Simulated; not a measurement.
**What a change does: geometry relaxation on BaRh2P2**

System: BaRh2P2 (5 atoms in the cell).
Method of run 1: Kohn-Sham DFT of a periodic cell, PBE with D3(BJ), built-in PAW, no spin polarisation.

The structure derives from a Materials Project entry. Text and figures count atoms from 1; the logs count them from 0 in places.

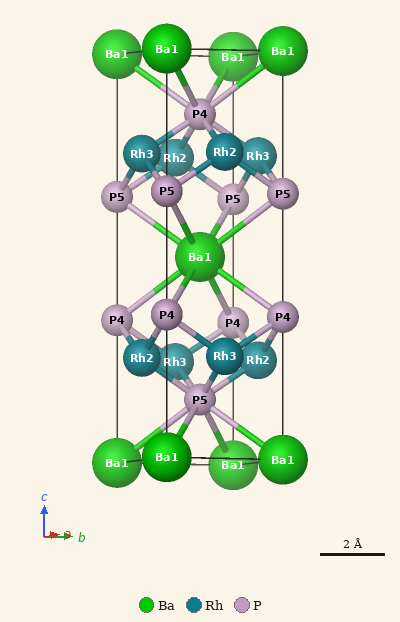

Figure 1. The structure as given in the input (ball-and-stick view of the cell 2 times as large as that of the calculation, set on its symmetry axes, seen at an oblique angle; atoms are numbered from 1 in the order of the input). An atom can appear more than once, as a periodic image.

### Input, run 1
```yaml
crystal:
  lattice:
    - [-1.9750285596, 1.9750285596, 6.3954343597]
    - [1.9750285596, -1.9750285596, 6.3954343597]
    - [1.9750285596, 1.9750285596, -6.3954343597]
  atoms:
    - { symbol: Ba, position: [0.0, 0.0, 0.0] }
    - { symbol: Rh, position: [0.25, 0.75, 0.5] }
    - { symbol: Rh, position: [0.75, 0.25, 0.5] }
    - { symbol: P, position: [0.34906778, 0.34906778, 0.0] }
    - { symbol: P, position: [0.65093222, 0.65093222, 0.0] }
hamiltonian:
  xc: pbe
  pseudopotentials: { kind: paw }
  dispersion: d3bj
kpoints:
  mp_grid: { grid: [9, 9, 9] }
scf:
  occupations: { method: fermi_dirac, width: 0.05 }
output:
  forces: true
  stress: true
relax:
  f_tol: 0.01
  max_steps: 40
  cell: { stress_tol: 0.05 }
```

Command:
```bash
dft run input.yaml --threads 2 --pin off --max-ram 5632MiB --backend cpu --events-out ev --progress --plain --runs-dir out
```

Hardware: 2 threads of Intel Xeon (Sapphire Rapids), 16 GiB of memory available, shared host.

### Output, shortened to warnings, some set-up lines, iterations and results (run 1)
```
Basis set: ecut = 420 eV, 1977 PW (Γ), FFT grids on a1+a3, a2+a3, a3, exchange–correlation on 54×54×96 points (8 copies of the dense FFT grid, shifted against one another)
Symmetry: 16 space group operations
k-points: 75 of 729
Initial density: superposition of atomic densities (neutral atoms: chi_scale 0, normalization atom), corrected by the library's trained network
[...]
SCF iter   1: F=—  HF=-20273.875290 eV  |F-HF|=—  |Δ(HF+E_count)|=         —  Δρ=2.24e-3  dr2=7.37e-3  ethr=1.77e-3  ⟨swp⟩=8.3  Hψ=12191  notcnv=0
SCF iter   2: F=—  HF=-20273.874249 eV  |F-HF|=—  |Δ(HF+E_count)|=   1.04e-3  Δρ=1.35e-3  dr2=3.10e-3  ethr=1.36e-5  ⟨swp⟩=2.1  Hψ=5195  notcnv=0  defer=2
SCF iter   3: F=—  HF=-20273.874260 eV  |F-HF|=—  |Δ(HF+E_count)|=   1.12e-5  Δρ=5.53e-4  dr2=4.08e-4  ethr=5.75e-6  ⟨swp⟩=2.1  Hψ=3163  notcnv=0  defer=2
SCF iter   4: F=—  HF=-20273.874246 eV  |F-HF|=—  |Δ(HF+E_count)|=   1.41e-5  Δρ=2.40e-4  dr2=1.00e-4  ethr=7.56e-7  ⟨swp⟩=2.4  Hψ=3830  notcnv=0  defer=2
SCF iter   5: F=—  HF=-20273.874262 eV  |F-HF|=—  |Δ(HF+E_count)|=   1.64e-5  Δρ=6.32e-5  dr2=1.06e-5  ethr=1.85e-7  ⟨swp⟩=2.2  Hψ=3717  notcnv=0  defer=2
[... 33 lines ...]
SCF iter   4: F=—  HF=-20273.919987 eV  |F-HF|=—  |Δ(HF+E_count)|=   8.37e-9  Δρ=5.13e-7  dr2=2.53e-10  ethr=8.82e-12  ⟨swp⟩=2.0  Hψ=4575  notcnv=0
SCF iter   5: F=-20273.919987 eV  HF=-20273.919987 eV  |F-HF|=2.18e-11  |Δ(HF+E_count)|=  2.18e-11  Δρ=1.23e-7  dr2=3.71e-11  ethr=1.00e-12  ⟨swp⟩=1.7  Hψ=3134  notcnv=0
SCF iter   6: F=-20273.919987 eV  HF=-20273.919987 eV  |F-HF|=1.09e-11  |Δ(HF+E_count)|=  7.28e-12  Δρ=6.95e-8  dr2=9.94e-12  ethr=1.00e-12  ⟨swp⟩=4.4  Hψ=10090  notcnv=0
SCF 5 converged in 6 iterations: F = -20273.919987 eV  dr2 = 9.94e-12
relax step   5: F+E_penalty+E_count = -20273.91998742 eV  Δ(F+E_penalty+E_count) = +9.947e-4 eV  max|allowed force component| = 1.551e-3 eV/Å  Δτ_max = 0.0000 Å  P = -0.017 …
basis re-selected at this cell: Δ(F+E_penalty+E_count) = +9.947e-4 eV, ΔP = -0.002 GPa vs the last step (what re-selecting the basis moved, of the pressure what is left beyond the Pulay correction that the steps carried, after the strain that the cell walked since its last selection, with what the …
SCF converged after 6 iterations
Free energy (F): -20273.919987 eV
Harris-Foulkes:  -20273.919987 eV  (|F-HF|=1.09e-11)
Internal energy: -20273.895504 eV  (E = F + TS)
E sigma→0 (E₀):  -20273.907746 eV
Entropy (-TS):   -0.024483 eV (-4.897 meV/atom)
Fermi energy:    13.970372 eV
--- Per-component energies (eV) ---
  E_band       = -406.649195
  E_kinetic    = 1467.051609
  E_local      = -6564.274668  (includes V_loc(G=0)·N_el)
  E_nonlocal   = 832.695941
  E_hartree    = 2636.731303
  E_xc         = -739.776816
  E_vxc        = -821.027461  (∫ρ·V_xc dr)
  E_paw        = -13539.271877  (= ΣΔE_a)
  E_vpaw       = -594.559288  (= ΣTr[D̂ρ^β])
  E_aug_tail   = 0.001775  (compensation charges beyond the density's cutoff)
  E_ewald      = -4364.732039
  E_disp       = -2.320733  (pairwise vdW)
  E_smearing   = -0.024483  (= −TS)
  E_closure    = 0.000000  (closes the sum)
  Σ components = -20273.919987   (vs F -20273.919987, Δ=0.00e0)
--- Forces (eV/Å), atoms counted from 1 ---
  atom   1  Ba     0.00000000    -0.00000000     0.00000000
  atom   2  Rh    -0.00000000    -0.00000000    -0.00000000
  atom   3  Rh     0.00000000     0.00000000     0.00000000
  atom   4  P      0.00000000    -0.00000000    -0.00155094
  atom   5  P      0.00000000    -0.00000000     0.00155094
  max |Σ_I F_I| component: 1.18e-17 eV/Å
--- Stress (GPa, compression-positive) ---
       -0.013705       0.000000      -0.000000
        0.000000      -0.013705       0.000000
       -0.000000      -0.000000      -0.022673
  P = ⅓ Tr σ = -0.0167 GPa (-0.167 kbar)
--- Relaxed structure (4 steps of the walk, 4 accepted, 1 SCFs on fresh bases) ---
  F+E_penalty+E_count = -20273.91998742 eV   max|allowed force component| = 1.551e-3 eV/Å   (the final SCF, on the basis selected at the relaxed cell)
  cell:  # Å, volume = 96.1220 Å³
    - [-1.959276032476928, 1.959276032476928, 6.2599618960903065]
    - [1.959276032476928, -1.959276032476928, 6.2599618960903065]
    - [1.959276032476928, 1.959276032476928, -6.2599618960903065]
  atoms:
[...]
```

The input of run 2 differs as follows (lines with − go, lines with + come):
```diff
-  dispersion: d3bj
+  dispersion: d4
```

How does run 2 compare with run 1?

The total energies belong to different models, so their difference says nothing on which is more stable or more accurate. The volume per atom goes from 19.22 to 19.27 Å³. The number of SCF iterations is the same.

### Output, shortened to warnings, some set-up lines, iterations and results (run 2)
```
Basis set: ecut = 420 eV, 1977 PW (Γ), FFT grids on a1+a3, a2+a3, a3, exchange–correlation on 54×54×96 points (8 copies of the dense FFT grid, shifted against one another)
Symmetry: 16 space group operations
k-points: 75 of 729
Initial density: superposition of atomic densities (neutral atoms: chi_scale 0, normalization atom), corrected by the library's trained network
[...]
SCF iter   1: F=—  HF=-20274.010272 eV  |F-HF|=—  |Δ(HF+E_count)|=         —  Δρ=2.24e-3  dr2=7.37e-3  ethr=1.77e-3  ⟨swp⟩=8.3  Hψ=12191  notcnv=0
SCF iter   2: F=—  HF=-20274.009230 eV  |F-HF|=—  |Δ(HF+E_count)|=   1.04e-3  Δρ=1.35e-3  dr2=3.10e-3  ethr=1.36e-5  ⟨swp⟩=2.1  Hψ=5195  notcnv=0  defer=2
SCF iter   3: F=—  HF=-20274.009242 eV  |F-HF|=—  |Δ(HF+E_count)|=   1.12e-5  Δρ=5.53e-4  dr2=4.08e-4  ethr=5.75e-6  ⟨swp⟩=2.1  Hψ=3163  notcnv=0  defer=2
SCF iter   4: F=—  HF=-20274.009227 eV  |F-HF|=—  |Δ(HF+E_count)|=   1.41e-5  Δρ=2.40e-4  dr2=1.00e-4  ethr=7.56e-7  ⟨swp⟩=2.4  Hψ=3830  notcnv=0  defer=2
SCF iter   5: F=—  HF=-20274.009244 eV  |F-HF|=—  |Δ(HF+E_count)|=   1.64e-5  Δρ=6.32e-5  dr2=1.06e-5  ethr=1.85e-7  ⟨swp⟩=2.2  Hψ=3717  notcnv=0  defer=2
[... 33 lines ...]
SCF iter   4: F=—  HF=-20274.050304 eV  |F-HF|=—  |Δ(HF+E_count)|=   7.52e-9  Δρ=4.79e-7  dr2=1.99e-10  ethr=7.60e-12  ⟨swp⟩=2.0  Hψ=4561  notcnv=0
SCF iter   5: F=-20274.050304 eV  HF=-20274.050304 eV  |F-HF|=2.55e-11  |Δ(HF+E_count)|=  2.91e-11  Δρ=1.07e-7  dr2=3.17e-11  ethr=1.00e-12  ⟨swp⟩=1.6  Hψ=2809  notcnv=0
SCF iter   6: F=-20274.050304 eV  HF=-20274.050304 eV  |F-HF|=7.28e-12  |Δ(HF+E_count)|=  7.28e-12  Δρ=6.16e-8  dr2=7.98e-12  ethr=1.00e-12  ⟨swp⟩=4.4  Hψ=9971  notcnv=0
SCF 5 converged in 6 iterations: F = -20274.050304 eV  dr2 = 7.98e-12
relax step   5: F+E_penalty+E_count = -20274.05030357 eV  Δ(F+E_penalty+E_count) = +9.413e-4 eV  max|allowed force component| = 4.981e-4 eV/Å  Δτ_max = 0.0000 Å  P = -0.012 …
basis re-selected at this cell: Δ(F+E_penalty+E_count) = +9.413e-4 eV, ΔP = -0.002 GPa vs the last step (what re-selecting the basis moved, of the pressure what is left beyond the Pulay correction that the steps carried, after the strain that the cell walked since its last selection, with what the …
SCF converged after 6 iterations
Free energy (F): -20274.050304 eV
Harris-Foulkes:  -20274.050304 eV  (|F-HF|=7.28e-12)
Internal energy: -20274.026011 eV  (E = F + TS)
E sigma→0 (E₀):  -20274.038157 eV
Entropy (-TS):   -0.024293 eV (-4.859 meV/atom)
Fermi energy:    13.935879 eV
--- Per-component energies (eV) ---
  E_band       = -408.530972
  E_kinetic    = 1466.899709
  E_local      = -6586.207695  (includes V_loc(G=0)·N_el)
  E_nonlocal   = 832.667022
  E_hartree    = 2646.799880
  E_xc         = -739.716228
  E_vxc        = -820.945888  (∫ρ·V_xc dr)
  E_paw        = -13539.259915  (= ΣΔE_a)
  E_vpaw       = -594.545921  (= ΣTr[D̂ρ^β])
  E_aug_tail   = 0.001780  (compensation charges beyond the density's cutoff)
  E_ewald      = -4352.763715
  E_disp       = -2.446848  (pairwise vdW)
  E_smearing   = -0.024293  (= −TS)
  E_closure    = 0.000000  (closes the sum)
  Σ components = -20274.050304   (vs F -20274.050304, Δ=0.00e0)
--- Forces (eV/Å), atoms counted from 1 ---
  atom   1  Ba     0.00000000     0.00000000     0.00000000
  atom   2  Rh    -0.00000000     0.00000000     0.00000000
  atom   3  Rh     0.00000000     0.00000000     0.00000000
  atom   4  P      0.00000000     0.00000000    -0.00049806
  atom   5  P      0.00000000    -0.00000000     0.00049806
  max |Σ_I F_I| component: 3.36e-18 eV/Å
--- Stress (GPa, compression-positive) ---
       -0.011557       0.000000       0.000000
        0.000000      -0.011557      -0.000000
        0.000000      -0.000000      -0.013481
  P = ⅓ Tr σ = -0.0122 GPa (-0.122 kbar)
--- Relaxed structure (4 steps of the walk, 4 accepted, 1 SCFs on fresh bases) ---
  F+E_penalty+E_count = -20274.05030357 eV   max|allowed force component| = 4.981e-4 eV/Å   (the final SCF, on the basis selected at the relaxed cell)
  cell:  # Å, volume = 96.3382 Å³
    - [-1.9583717085156664, 1.9583717085156664, 6.2798371531675725]
    - [1.9583717085156664, -1.9583717085156664, 6.2798371531675725]
    - [1.9583717085156664, 1.9583717085156664, -6.2798371531675725]
  atoms:
[...]
```

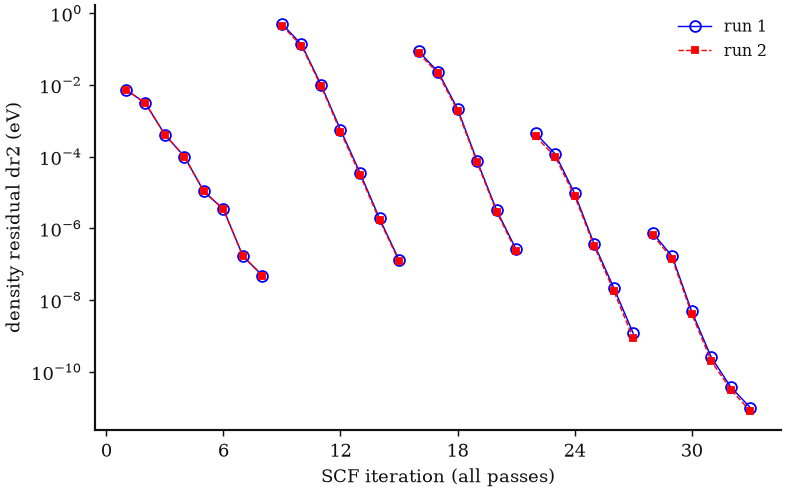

Figure 2. Convergence of the two runs: density residual dr2 against the SCF iteration. A break in a curve parts two SCF passes. Run 1 takes 33 iterations in all, and run 2 takes 33.

### The two runs side by side

| quantity | run 1 | run 2 |
| --- | --- | --- |
| outcome | converged | converged |
| free energy per atom (eV) | −4054.7840 | −4054.8101 |
| energy per atom, smearing taken to zero (eV) | −4054.7815 | −4054.8076 |
| pressure (GPa) | −0.02 | −0.01 |
| volume per atom (Å³) | 19.22 | 19.27 |
| largest force (eV/Å) | 0.002 | 0.000 |
| SCF iterations | 33 | 33 |
| irreducible k-points | 75 | 75 |
| wall time (shared host) | 22 s | 21 s |
